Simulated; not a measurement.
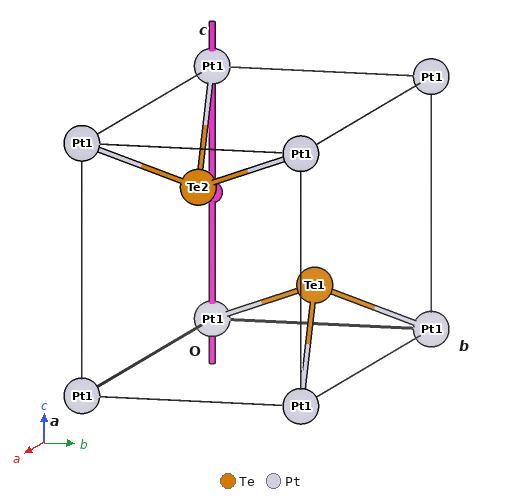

For Te2Pt, the end point of a relaxation with DFT PBEsol, scalar-relativistic, plane waves, PAW: the coloured rod is the axis of a symmetry operation of the crystal, the small sphere its inversion point. The drawing is computed from the coordinates (standard cell, symmetry found to 0.002 Å).

a = 4.043 Å, b = 4.043 Å, c = 5.145 Å, α = 90.00°, β = 90.00°, γ = 120.00°.

| atom | x | y | z |
| --- | --- | --- | --- |
| Te1 | 0.3333 | 0.6667 | 0.2622 |
| Te2 | 0.6667 | 0.3333 | 0.7378 |
| Pt1 | 0.0000 | 0.0000 | 0.0000 |

Take the operation x, y, z → x−y, x, −z+1.

What kind of operation is it, and where does it lie?

It is a −3 rotoinversion axis with its inversion point at (0, 0, 1/2), along [0 0 1].

Onto which atom does it carry each atom (up to whole multiples of a, b and c)?

Te1 → Te2, Te2 → Te1, Pt1 → Pt1.

What is the crystal's space group?

P-3m1, No. 164.

The PBEsol elastic-constant run behind this (3 atoms in its input) took 6.2 min (wall time) on one thread of Intel Xeon 6975P-C (Granite Rapids), with a peak memory of 0.92 GiB. The host was shared with other jobs. The program was a development build.
